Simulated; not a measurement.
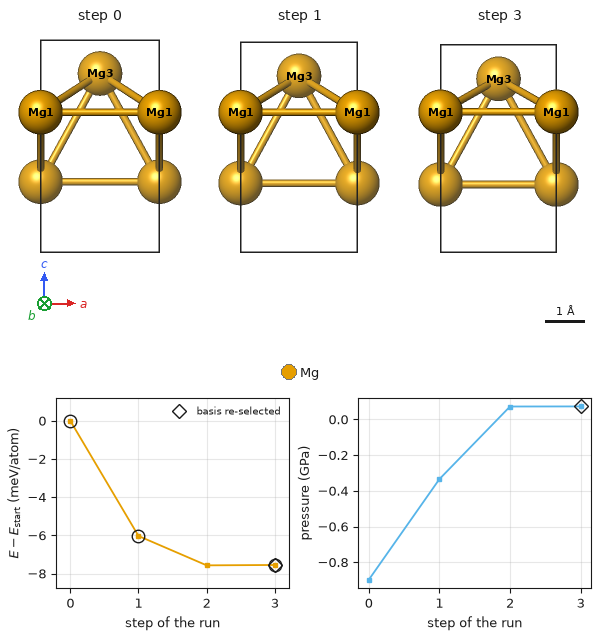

Frames of a relaxation of solid Mg (set up in Pmm2) (coarse preliminary run), marked on the history of the run. Style: ball-and-stick. Shown: the cell of the calculation, along the b axis.

Case: 2 of 2 Li taken out, relaxed.

The calculation used DFT PBE, scalar-relativistic, plane waves, PAW. Settings: plane-wave cutoff 420 eV; k-point mesh 6 × 4 × 4; occupations gaussian; smearing width 0.1 eV; no spin polarisation; cell and atoms relaxed; force threshold 0.0325 eV/Å; at most 70 steps.

Question: What happens along the run?

Answer: After 2 accepted moves (3 points after the start) the energy has fallen by 7.5 meV per atom. Largest force component: 0.094 eV/Å at the start, 0.017 eV/Å at the end. Pressure: −0.90 GPa at the start and 0.07 GPa at the end. The SCF was repeated once at an unchanged geometry on a basis and grid sized afresh for the cell, which shifted the energy by less than 0.05 meV per atom at most. A Mg atom moves most relative to the cell: 0.083 Å along +c. The drawn cell changes as follows: a 3.125 → 3.047 Å (−2.5 %), b 5.057 → 5.085 Å (+0.5 %), c 5.575 → 5.465 Å (−2.0 %); the volume changes by −3.9 %. Among the contacts that change: Mg–Mg 3.125 → 3.047 Å, Mg–Mg 3.247 → 3.171 Å, Mg–Mg 3.120 → 3.181 Å, Mg–Mg 3.142 → 3.089 Å. The space group stays Pmm2 (No. 25). The run took 4.4 s on 2 threads of AMD EPYC 9R14 (Zen 4), on a shared host, peak memory 0.45 GiB. Energy changes below include the shifts from bases selected anew. From step 0 to 1: a Mg atom moves most (0.04 Å), volume −2.4 %, energy −6.0 meV per atom. From step 1 to 3: a Mg atom moves most (0.05 Å), volume −1.5 %, energy −1.5 meV per atom.

```csv
step,"E − E(0), meV/atom","largest force component, eV/Å","pressure, GPa","volume, Å³/atom",note
0,0.00,0.0938,-0.90,29.368,
1,-6.03,0.0528,-0.33,28.665,
2,-7.57,0.0170,0.07,28.225,
3,-7.55,0.0170,0.07,28.225,"same geometry, new basis"
```
